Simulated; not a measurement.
Cell and atoms:

```
Al
1.0
     2.85241    0.00000    0.00000
     0.00000    2.85241    0.00000
     0.00000    0.00000    3.79104
Al
2
Direct
  0.00000 0.00000 0.00000
  0.50000 0.50000 0.50000
```

Q: Say what kind of structure these coordinates give.

A: The element is aluminium. Its lattice is body-centred tetragonal, its space group I4/mmm (No. 139). The cell holds two atoms. The Al atoms are each bonded to twelve Al in a cuboctahedral arrangement at 2.77 to 2.85 Å. The bonds build a three-dimensional framework.

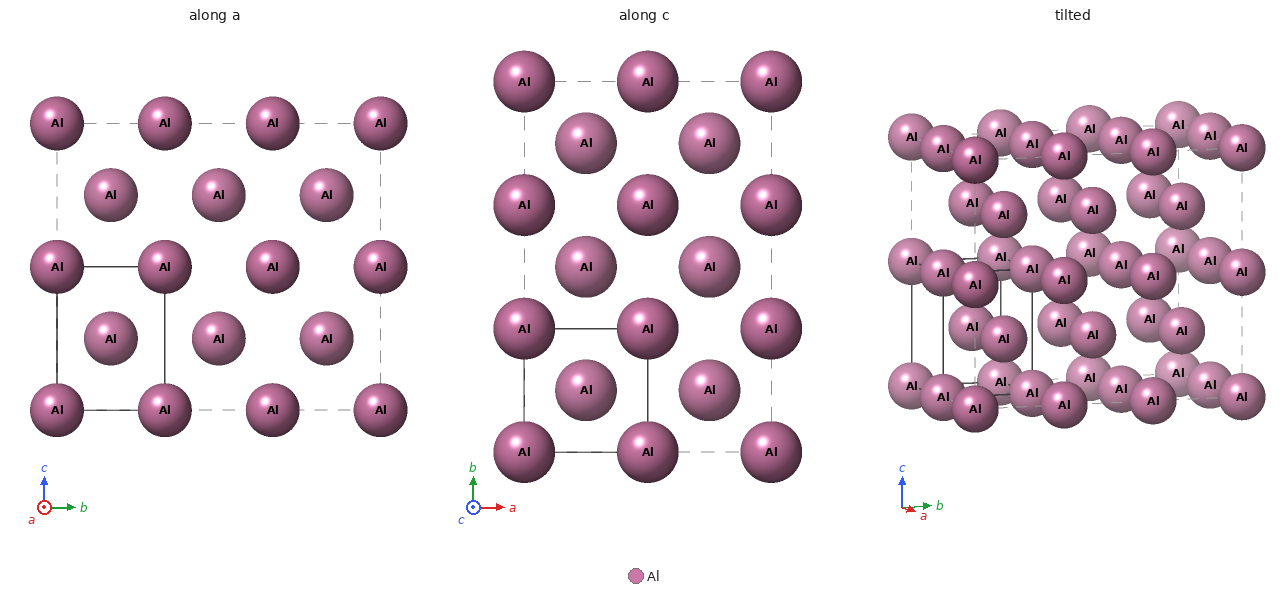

Drawn in the spheres-only manner and seen along the a axis, along the c axis and slightly off an axis. The conventional unit cell (solid box) is repeated to 2×3×2 cells.

It goes back to a structure as deposited in the Crystallography Open Database. The cell was then strained or its atoms displaced on purpose. A calculation with the program used it as input.

At this level of theory the cell isn't at rest (compressed, at 7 GPa), so its distances can differ from those at equilibrium, the more so the softer the solid.

Run time: the PBE single point behind this took 1.5 s of wall time on one thread (processor not recorded). The program was a development build.
